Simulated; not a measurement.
WN

```yaml
crystal:
  lattice:
    - [4.35222, 0.00000, 0.00000]
    - [0.00000, 4.35222, 0.00000]
    - [0.00000, 0.00000, 4.35222]
  atoms:
    - { symbol: W, position: [0.50000, 0.00000, 0.00000] }
    - { symbol: W, position: [0.00000, 0.50000, 0.00000] }
    - { symbol: W, position: [0.00000, 0.00000, 0.50000] }
    - { symbol: W, position: [0.50000, 0.50000, 0.50000] }
    - { symbol: N, position: [0.00000, 0.00000, 0.00000] }
    - { symbol: N, position: [0.50000, 0.50000, 0.00000] }
    - { symbol: N, position: [0.50000, 0.00000, 0.50000] }
    - { symbol: N, position: [0.00000, 0.50000, 0.50000] }
```

Space group Fm-3m; computed without spin polarisation.

Computed with DFT PBE, scalar-relativistic, plane waves, PAW.

> Predict the valence pseudo-density and electron localisation function between the atoms.

W–N (2.18 Å): ρ at the midpoint is about 0.59 e/Å³; the ELF peaks at about 0.80 in the valence shell of N, 0.7 Å from its nucleus, and is about 0.15 at the midpoint.

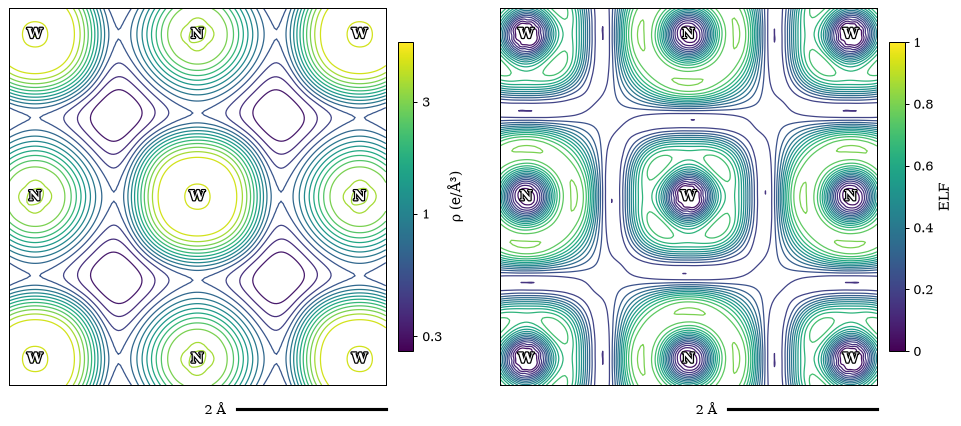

Computed valence pseudo-density and electron localisation function on the (001) plane of the conventional cell, in this order. 

The density is the valence pseudo-density of a PAW calculation; it isn't the true density close to the nuclei.

Time and hardware: the PBE cell relaxation behind this (2 atoms in its input) took 3.2 s (wall time) on 2 threads of Intel Xeon 6975P-C (Granite Rapids), with a peak memory of 0.41 GiB. The command was `dft run input.yaml --threads 2 --pin off --max-ram 5120MiB --backend cpu --events-out ev --progress --plain --runs-dir out`. The host was shared, and the program was a development build.
